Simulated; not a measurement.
A periodic structure is given below.

```
Pb S
1.0
     4.12750    0.00000    0.00000
     0.00000   11.73855    0.00000
     0.00000    0.00000    4.26044
Pb S
4 4
Direct
  0.50000 0.62772 0.75000
  0.00000 0.87228 0.25000
  0.00000 0.12772 0.75000
  0.50000 0.37228 0.25000
  0.50000 0.85632 0.75000
  0.00000 0.64368 0.25000
  0.00000 0.35632 0.75000
  0.50000 0.14368 0.25000
```

Q: Give a crystallographic description of this input.

A: The stoichiometry is PbS. The structure has Cmcm (No. 63) symmetry and a base-centred orthorhombic lattice. The cell has 8 atoms, namely 4 Pb, 4 S. The polyhedra are PbS5 square pyramids; they share corners and edges. Each Pb atom is coordinated by five S in a distorted square pyramidal arrangement at 2.68 to 2.97 Å. About every S there are five Pb in a distorted square pyramidal arrangement at 2.68 to 2.97 Å. The contacts within bonding distance build PbS layers parallel to (010).

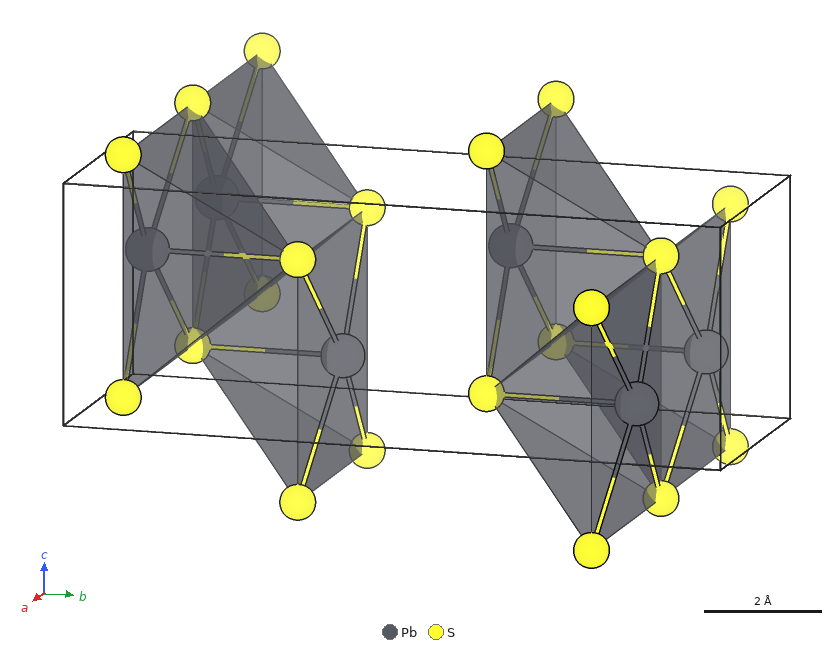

The figure gives a polyhedral picture of the atoms, viewed slightly off an axis. The frame is the conventional unit cell; atoms at its boundary are shown with their periodic copies. A few atoms beyond the faces are included. Colours: lead dark grey, sulfur yellow.

The model was built from a structure listed in the Materials Project. Earlier steps of the study may have refined or changed the cell and positions. The program was used for an electronic-structure calculation on it.

Timing: the run behind this (4 atoms in its input) took 3.4 min of wall time on one NVIDIA H100 GPU, with 4 threads of AMD EPYC 7R13 (Zen 3). The host was shared, and the program was a development build.
